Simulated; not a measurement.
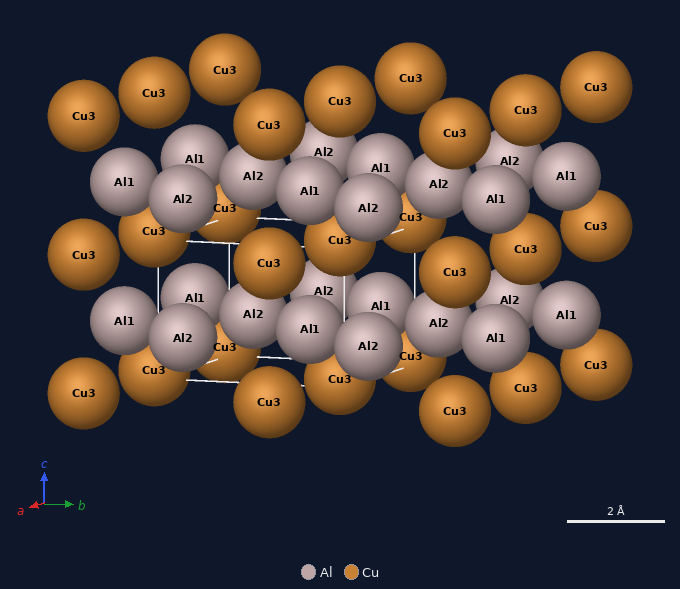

**Figure 1.** The input geometry of run 1 (spheres-only view of the cell of the calculation, repeated 2 × 2 × 2, seen slightly off an axis; atoms are numbered from 1 in the order of the input). An atom can appear more than once, as a periodic image.

# Mending a geometry relaxation on Al₂Cu

System: Al₂Cu (P1, 3 atoms in the cell).
Method of run 1: DFT PBEsol, scalar-relativistic, plane waves, PAW, no spin polarisation.

The structure derives from a Materials Project entry. The run did not end well. Text and figures count atoms from 1; the logs count them from 0 in places.

## The input, run 1
```yaml
crystal:
  lattice:
    - [4.105182, 0.0, 0.0]
    - [0.0, 4.105182, 0.0]
    - [0.0, 0.0, 2.891313]
  atoms:
    - { symbol: Al, position: [0.5166496157, 0.0136165787, 0.5050751731] }
    - { symbol: Al, position: [0.0062199064, 0.5144214409, 0.4969152411] }
    - { symbol: Cu, position: [-0.0109561314, -0.0260262672, 0.0572405625] }
basis:
  ecutwfc: 420
kpoints:
  mp_grid: { grid: [6, 6, 8] }
hamiltonian:
  xc: pbesol
scf:
  occupations: { method: gaussian, width: 0.1 }
output:
  forces: true
  stress: true
  eigenvalues: true
relax:
  adjacent_minimum: "off"
  f_tol: 0.005
  max_steps: 2
  cell: { stress_tol: 0.05 }
```

Launched with:
```bash
dft run input.yaml --threads 1 --pin off --max-ram 2560MiB --backend cpu --events-out ev --progress --plain --runs-dir out
```

Hardware: 1 thread of Intel Xeon @ 2.50GHz (Skylake/Cascade Lake), 192 GiB of memory available, shared host.

## Output, shortened to warnings, some set-up lines, iterations and results (run 1)
```
Error: variable-cell relaxation did not converge after 2 steps: max|allowed force component| = 7.06e-1 eV/Å (threshold 5.0e-3), largest principal stress residual = 3.24e0 GPa on the free part of the cell (threshold 5.0e-2). Raise `relax.max_steps` over both its present limit and 2, loosen the thresholds, or start from a cell closer to the target (`relax.cell.p_target` or …
Basis set: ecut = 420 eV, 945 PW (Γ), exchange–correlation on 60×60×40 points (8 copies of the dense FFT grid, shifted against one another)
Symmetry: 1 space group operations
k-points: 148 of 288 (time reversal used)
Initial density: superposition of atomic densities (neutral atoms: chi_scale 0, normalization atom), corrected by the library's trained network
[...]
SCF iter   1: F=—  HF=-7637.727904 eV  |F-HF|=—  |Δ(HF+E_count)|=         —  Δρ=1.20e-2  dr2=4.20e-2  ethr=1.77e-3  ⟨swp⟩=5.2  Hψ=12896  notcnv=0
SCF iter   2: F=—  HF=-7637.720877 eV  |F-HF|=—  |Δ(HF+E_count)|=   7.03e-3  Δρ=1.25e-3  dr2=8.97e-4  ethr=1.68e-4  ⟨swp⟩=2.1  Hψ=5246  notcnv=0  defer=18
SCF iter   3: F=—  HF=-7637.720411 eV  |F-HF|=—  |Δ(HF+E_count)|=   4.66e-4  Δρ=1.37e-3  dr2=9.44e-4  ethr=3.59e-6  ⟨swp⟩=2.3  Hψ=3977  notcnv=0  defer=18
SCF iter   4: F=—  HF=-7637.720239 eV  |F-HF|=—  |Δ(HF+E_count)|=   1.72e-4  Δρ=5.95e-4  dr2=1.97e-4  ethr=3.59e-6  ⟨swp⟩=1.0  Hψ=2479  notcnv=0  defer=18
SCF iter   5: F=—  HF=-7637.720208 eV  |F-HF|=—  |Δ(HF+E_count)|=   3.13e-5  Δρ=1.50e-4  dr2=1.53e-5  ethr=7.87e-7  ⟨swp⟩=1.3  Hψ=2599  notcnv=0  defer=18
[...]
SCF 1 converged in 7 iterations: F = -7637.720170 eV  dr2 = 2.31e-8
[...]
SCF iter   8: F=—  HF=-7637.867199 eV  |F-HF|=—  |Δ(HF+E_count)|=   4.95e-9  Δρ=2.91e-6  dr2=4.35e-9  ethr=1.40e-10  ⟨swp⟩=2.1  Hψ=4376  notcnv=0
SCF iter   9: F=—  HF=-7637.867199 eV  |F-HF|=—  |Δ(HF+E_count)|=  2.36e-11  Δρ=5.12e-7  dr2=1.24e-10  ethr=1.74e-11  ⟨swp⟩=2.2  Hψ=4244  notcnv=0
SCF iter  10: F=-7637.867199 eV  HF=-7637.867199 eV  |F-HF|=0.00e0  |Δ(HF+E_count)|=  2.91e-11  Δρ=1.20e-7  dr2=6.79e-12  ethr=1.00e-12  ⟨swp⟩=5.6  Hψ=10636  notcnv=0
SCF 2 converged in 10 iterations: F = -7637.867199 eV  dr2 = 6.79e-12
relax step   2: F+E_penalty+E_count = -7637.86719876 eV  Δ(F+E_penalty+E_count) = -1.470e-1 eV  max|allowed force component| = 7.059e-1 eV/Å  Δτ_max = 0.0533 Å  P = +1.223 …
Step failed. What follows is not a result of the run: it is the report of the last solve that finished, which converged after 10 SCF iterations.
Free energy (F): -7637.867199 eV
Harris-Foulkes:  -7637.867199 eV  (|F-HF|=0.00e0)
Internal energy: -7637.862016 eV  (E = F + TS)
E sigma→0 (E₀):  -7637.864608 eV
Entropy (-TS):   -0.005182 eV (-1.727 meV/atom)
Fermi energy:    9.721088 eV
--- Per-component energies (eV) ---
  E_band       = -492.860280
  E_kinetic    = 346.770548
  E_local      = -6162.463619  (includes V_loc(G=0)·N_el)
  E_nonlocal   = 407.293967
  E_hartree    = 2769.849135
  E_xc         = -168.809297
  E_vxc        = -175.046026  (∫ρ·V_xc dr)
  E_paw        = -2531.667034  (= ΣΔE_a)
  E_vpaw       = -449.113662  (= ΣTr[D̂ρ^β])
  E_aug_tail   = 0.000182  (compensation charges beyond the density's cutoff)
  E_ewald      = -2299.080378
  E_core_change = 0.244480  (= ΣΔE_core)
  E_smearing   = -0.005182  (= −TS)
  E_closure    = -0.000000  (closes the sum)
  Σ components = -7637.867199   (vs F -7637.867199, Δ=0.00e0)
--- Forces (eV/Å), atoms counted from 1 ---
  atom   1  Al    -0.40551365    -0.07792416     0.30484406
  atom   2  Al    -0.01652891    -0.62798601     0.40100777
  atom   3  Cu     0.42204171     0.70590838    -0.70584897
  max |Σ_I F_I| component: 2.85e-6 eV/Å
--- Stress (GPa, compression-positive) ---
        1.418855      -0.482155      -0.788639
       -0.482155       2.628905      -1.396582
       -0.788639      -1.396582      -0.566733
  P = ⅓ Tr σ = 1.1603 GPa (11.603 kbar)
End of that report.
Error: variable-cell relaxation did not converge after 2 steps: max|allowed force component| = 7.06e-1 eV/Å (threshold 5.0e-3), largest principal stress residual = 3.24e0 GPa on the free part of the cell (threshold 5.0e-2). Raise `relax.max_steps` over both its present limit and 2, loosen the …
```

What went wrong, and how is the input to be mended?

The run did not converge: “variable-cell relaxation did not converge after 2 steps: max|allowed force component| = 7.06e-1 eV/Å (threshold 5.0e-3), largest principal stress residual = 3.24e0 GPa on the free part of the cell (threshold 5.0e-2). Raise `relax.max_steps` over both its present limit and 2, loosen the thresholds, or start from a cell closer to the target (`relax.cell.p_target` or `relax.cell.sigma_target`) …” Its last values aren't those of a finished run.

A run of the same system that converges differs from this input as follows (lines with − go, lines with + come):
```diff
-  max_steps: 2
+  max_steps: 100
```

## Output, shortened to warnings, some set-up lines, iterations and results (run 2)
```
Basis set: ecut = 420 eV, 945 PW (Γ), exchange–correlation on 60×60×40 points (8 copies of the dense FFT grid, shifted against one another)
Symmetry: 1 space group operations
k-points: 148 of 288 (time reversal used)
Initial density: superposition of atomic densities (neutral atoms: chi_scale 0, normalization atom), corrected by the library's trained network
[...]
SCF iter   1: F=—  HF=-7637.727904 eV  |F-HF|=—  |Δ(HF+E_count)|=         —  Δρ=1.20e-2  dr2=4.20e-2  ethr=1.77e-3  ⟨swp⟩=5.2  Hψ=12896  notcnv=0
SCF iter   2: F=—  HF=-7637.720877 eV  |F-HF|=—  |Δ(HF+E_count)|=   7.03e-3  Δρ=1.25e-3  dr2=8.97e-4  ethr=1.68e-4  ⟨swp⟩=2.1  Hψ=5246  notcnv=0  defer=18
SCF iter   3: F=—  HF=-7637.720411 eV  |F-HF|=—  |Δ(HF+E_count)|=   4.66e-4  Δρ=1.37e-3  dr2=9.44e-4  ethr=3.59e-6  ⟨swp⟩=2.3  Hψ=3977  notcnv=0  defer=18
SCF iter   4: F=—  HF=-7637.720239 eV  |F-HF|=—  |Δ(HF+E_count)|=   1.72e-4  Δρ=5.95e-4  dr2=1.97e-4  ethr=3.59e-6  ⟨swp⟩=1.0  Hψ=2479  notcnv=0  defer=18
SCF iter   5: F=—  HF=-7637.720208 eV  |F-HF|=—  |Δ(HF+E_count)|=   3.13e-5  Δρ=1.50e-4  dr2=1.53e-5  ethr=7.87e-7  ⟨swp⟩=1.3  Hψ=2599  notcnv=0  defer=18
[... 49 lines ...]
SCF iter   4: F=—  HF=-7637.957426 eV  |F-HF|=—  |Δ(HF+E_count)|=   4.86e-9  Δρ=7.86e-7  dr2=1.66e-10  ethr=2.67e-11  ⟨swp⟩=2.5  Hψ=4307  notcnv=0
SCF iter   5: F=—  HF=-7637.957426 eV  |F-HF|=—  |Δ(HF+E_count)|=  2.02e-10  Δρ=3.75e-7  dr2=2.47e-11  ethr=1.00e-12  ⟨swp⟩=2.7  Hψ=4472  notcnv=0
SCF iter   6: F=-7637.957426 eV  HF=-7637.957426 eV  |F-HF|=0.00e0  |Δ(HF+E_count)|=  1.82e-12  Δρ=4.47e-8  dr2=1.16e-12  ethr=1.00e-12  ⟨swp⟩=5.0  Hψ=9539  notcnv=0
SCF 7 converged in 6 iterations: F = -7637.957426 eV  dr2 = 1.16e-12
relax step   7: F+E_penalty+E_count = -7637.95742608 eV  Δ(F+E_penalty+E_count) = +3.426e-4 eV  max|allowed force component| = 1.979e-5 eV/Å  Δτ_max = 0.0000 Å  P = -0.010 …
basis re-selected at this cell: Δ(F+E_penalty+E_count) = +3.426e-4 eV, ΔP = -0.006 GPa vs the last step (what re-selecting the basis moved, of the pressure what is left beyond the Pulay correction that the steps carried, after the strain that the cell walked since its last selection, with what the …
SCF converged after 6 iterations
Free energy (F): -7637.957426 eV
Harris-Foulkes:  -7637.957426 eV  (|F-HF|=0.00e0)
Internal energy: -7637.952973 eV  (E = F + TS)
E sigma→0 (E₀):  -7637.955200 eV
Entropy (-TS):   -0.004453 eV (-1.484 meV/atom)
Fermi energy:    9.693939 eV
--- Per-component energies (eV) ---
  E_band       = -493.549326
  E_kinetic    = 346.420490
  E_local      = -6187.310180  (includes V_loc(G=0)·N_el)
  E_nonlocal   = 407.227984
  E_hartree    = 2782.079689
  E_xc         = -168.682924
  E_vxc        = -174.889257  (∫ρ·V_xc dr)
  E_paw        = -2531.678530  (= ΣΔE_a)
  E_vpaw       = -449.158000  (= ΣTr[D̂ρ^β])
  E_aug_tail   = 0.000236  (compensation charges beyond the density's cutoff)
  E_ewald      = -2286.254218
  E_core_change = 0.244480  (= ΣΔE_core)
  E_smearing   = -0.004453  (= −TS)
  E_closure    = -0.000000  (closes the sum)
  Σ components = -7637.957426   (vs F -7637.957426, Δ=0.00e0)
--- Forces (eV/Å), atoms counted from 1 ---
  atom   1  Al    -0.00000709     0.00001977     0.00000462
  atom   2  Al     0.00001411    -0.00001521     0.00000758
  atom   3  Cu    -0.00000721    -0.00000460    -0.00001272
  max |Σ_I F_I| component: 5.12e-7 eV/Å
--- Stress (GPa, compression-positive) ---
       -0.002014      -0.001688      -0.000504
       -0.001688      -0.001702      -0.000857
       -0.000504      -0.000857      -0.026688
  P = ⅓ Tr σ = -0.0101 GPa (-0.101 kbar)
--- Relaxed structure (6 steps of the walk, 6 accepted, 1 SCFs on fresh bases) ---
  F+E_penalty+E_count = -7637.95742608 eV   max|allowed force component| = 1.979e-5 eV/Å   (the final SCF, on the basis selected at the relaxed cell)
  cell:  # Å, volume = 47.5304 Å³
    - [4.123811277794337, 0.00017983498337392946, 1.3606816582144508e-5]
    - [0.00017983498337392946, 4.123803737968392, 2.313190961287127e-5]
    - [9.583391350875547e-6, 1.6291991677474876e-5, 2.79495320133514]
  atoms:
    - { symbol: Al, position: [0.5039716890840048, 0.0006686221138481672, 0.5197435624960199] }
[...]
```

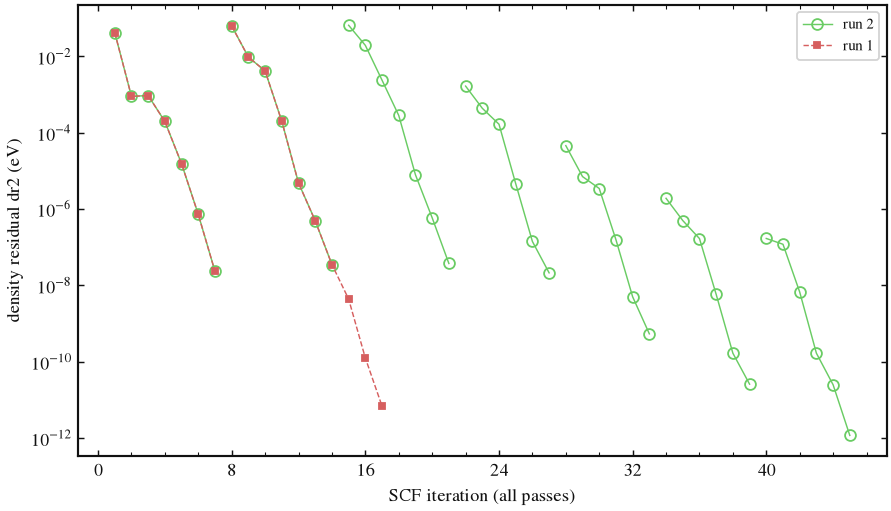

**Figure 2.** Convergence of the two runs: density residual dr2 against the SCF iteration. A break in a curve parts two SCF passes. Run 2 takes 45 iterations in all, and run 1 stops after 17.

## The two runs side by side

| quantity | run 1 | run 2 |
| --- | --- | --- |
| outcome | not converged | converged |
| free energy per atom (eV) | – | −2545.9858 |
| gap on the mesh (eV) | – | 0.00 |
| pressure (GPa) | – | −0.01 |
| volume per atom (Å³) | – | 15.84 |
| largest force (eV/Å) | – | 0.000 |
| SCF iterations | – | 45 |
| irreducible k-points | – | 148 |
| wall time (shared host) | 38 s | 98 s |
